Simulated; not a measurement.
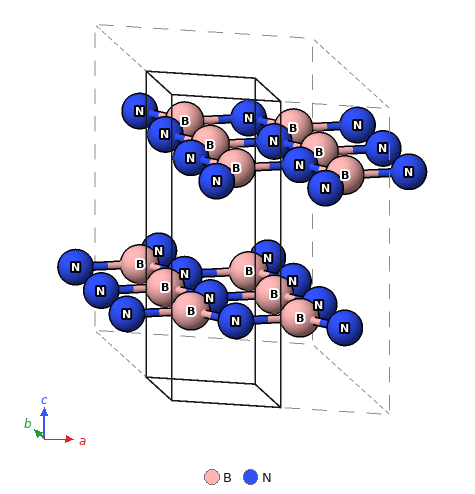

We look at a ball-and-stick model of the crystal slightly off an axis. The structure is repeated 2×3×1 times; solid lines mark one conventional unit cell. Some neighbours outside the box are added.

In words:

Chemical formula BN. Space group P6_3/mmc (No. 194), lattice primitive hexagonal. One cell contains 2 B, 2 N, 4 atoms in all. Each B has three N in a trigonal planar arrangement. Each N has three B in a trigonal planar arrangement. The contacts within bonding distance build BN layers parallel to (001).

Origin of the cell: a structure listed in the Materials Project. The final geometry of a relaxation with DFT r2SCAN, scalar-relativistic, plane waves, PAW is shown.

Cost: a run of the r2SCAN cell relaxation behind this (4 atoms in its input) took 26 s of wall time on one thread of Arm Neoverse V1, with a peak memory of 0.43 GiB. The host was shared with other jobs. The program was a development build.
